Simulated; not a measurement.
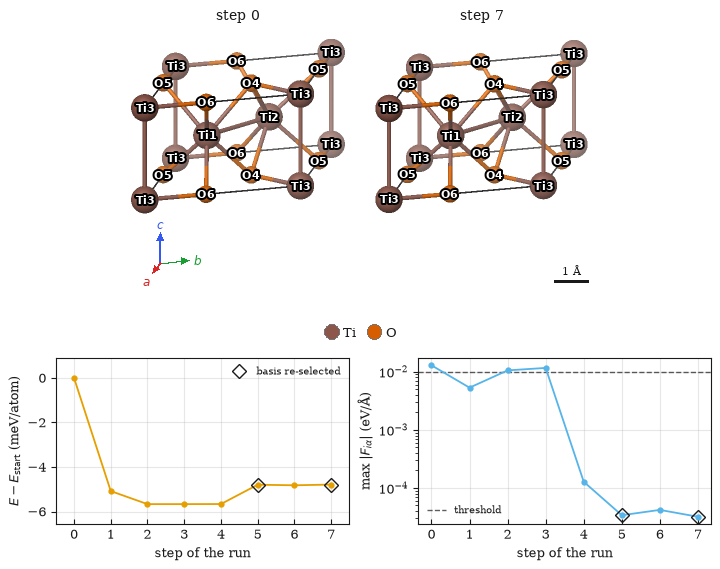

First and last geometry of a relaxation of a crystal of TiO (set up in P-62m), with the history of the run. A ball-and-stick model of the cell of the calculation, seen slightly off an axis.

Case: relaxed kmesh: [3, 3, 4] Gamma-centred.

These are results of DFT PBEsol, scalar-relativistic, plane waves, PAW, not measurements.

The input:
```yaml
crystal:
  lattice:
    - [4.989087772, 0.0, 0.0]
    - [-2.494543886, 4.3206767523, 0.0]
    - [0.0, 0.0, 2.87331344]
  atoms:
    - { symbol: Ti, position: [0.6666666667, 0.3333333333, 0.5] }
    - { symbol: Ti, position: [0.3333333333, 0.6666666667, 0.5] }
    - { symbol: Ti, position: [0.0, 0.0, 0.0] }
    - { symbol: O, position: [0.60555924, 0.60555924, 0.0] }
    - { symbol: O, position: [0.39444076, 0.0, 0.0] }
    - { symbol: O, position: [0.0, 0.39444076, 0.0] }
basis:
  ecutwfc: 420
kpoints:
  mp_grid: { grid: [3, 3, 4] }
hamiltonian:
  xc: pbesol
scf:
  occupations: { method: gaussian, width: 0.1 }
output:
  forces: true
  stress: true
  eigenvalues: true
relax:
  adjacent_minimum: "off"
  f_tol: 0.01
  max_steps: 60
  cell: { stress_tol: 0.05 }
```

Command:
```bash
dft run input.yaml --threads 1 --pin off --max-ram 2560MiB --backend cpu --events-out ev --progress --plain --runs-dir out
```

> Did the run converge, and what did it change?

It converged. The atoms keep their places relative to the cell (all moves are under 0.005 Å). Cell: a = b 4.989 → 4.950 Å (−0.8 %), c 2.873 → 2.845 Å (−1.0 %). Volume −2.5 %. Among the contacts that change: Ti1–Ti1 2.873 → 2.845 Å, Ti1–Ti3 3.219 → 3.192 Å, Ti1–Ti2 2.880 → 2.858 Å, Ti1–O4 2.101 → 2.082 Å. The space group stays P-62m (No. 189). After 5 accepted moves (7 points after the start) the energy has fallen by 4.8 meV per atom. The largest force component goes from 0.013 to under 0.0001 eV/Å. Pressure: −5.75 GPa at the start and 0.00 GPa at the end. The SCF was repeated twice at an unchanged geometry on a basis and grid sized afresh for the cell, which shifted the energy by 0.9 meV per atom at most.

Limits of the set-up: the k-point mesh may be coarse for a cell with partly filled bands.

The PBEsol cell relaxation behind this (6 atoms in its input) took 20 s of wall time on one thread of Arm Neoverse V1, with a peak memory of 0.3 GiB. The host was shared with other jobs. The program was a development build.
